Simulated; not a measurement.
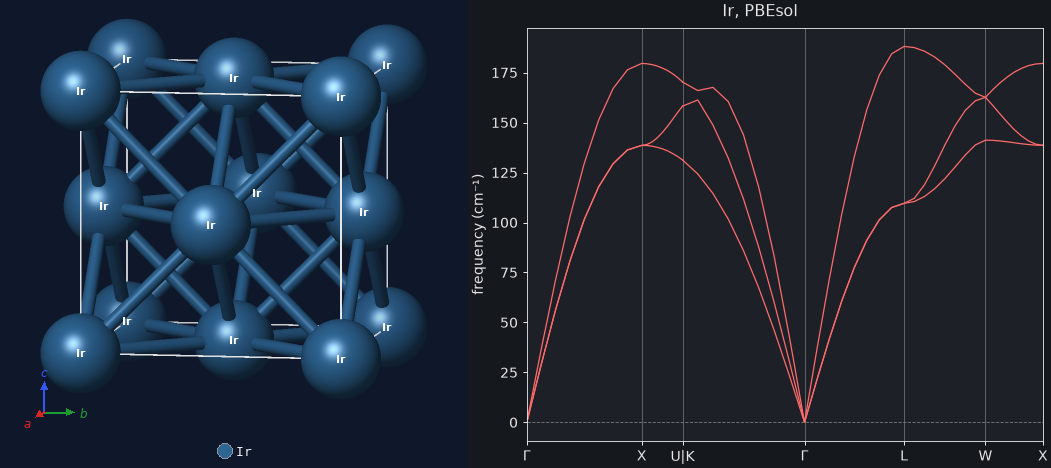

Plotted: phonon dispersion along Γ–X–U|K–Γ–L–W–X for Ir, space group Fm-3m (No. 225). Imaginary frequencies are drawn as negative. The conventional cell is drawn beside the plot.

Cell as given: a = 2.728 Å, b = 2.728 Å, c = 2.728 Å, α = 60.00°, β = 60.00°, γ = 60.00°; 1 atom.

Calculation: harmonic phonon frequencies at points of high symmetry, interpolated from the force constants of a q mesh with the long-range term in polar insulators, imaginary frequencies are negative; plane waves with PAW datasets, Γ-centred k mesh. Level: PBEsol, no spin polarisation.

wave cutoff 420 eV; k mesh 20×20×20; occupations Fermi–Dirac; smearing width 0.15 eV; volume relative to the relaxed cell 1.02; phonon method linear response; q mesh 2×2×2.

This calculation gives: highest frequency on the path 188.1 cm⁻¹ and lowest frequency at U 131.3 cm⁻¹.

Now the cell is compressed by 3.9 % in volume, to 13.79 Å³/atom. What happens?

The highest frequency on the path rises from 188.1 to 212.0 cm⁻¹ (+13 %) and the lowest frequency at U rises from 131.3 to 144.7 cm⁻¹ (+10 %). The shift of the highest frequency on the path amounts to a Grüneisen parameter of 2.99.

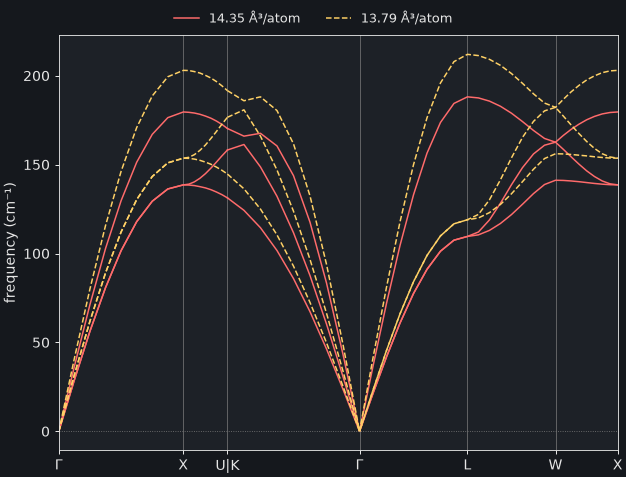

The two results together.

For both, limits of the calculation: metal sensitive to the k mesh.

Cost: of two timed runs behind this (PBEsol phonon), the shorter took 42 s of wall time and the longer 52 s, on one thread of Intel Xeon 6975P-C (Granite Rapids). Launch command: `dft run input.yaml --threads 1 --pin off --max-ram 3072MiB --backend cpu --events-out ev --progress --plain --runs-dir out`. The hosts were shared with other jobs. The program was a development build.
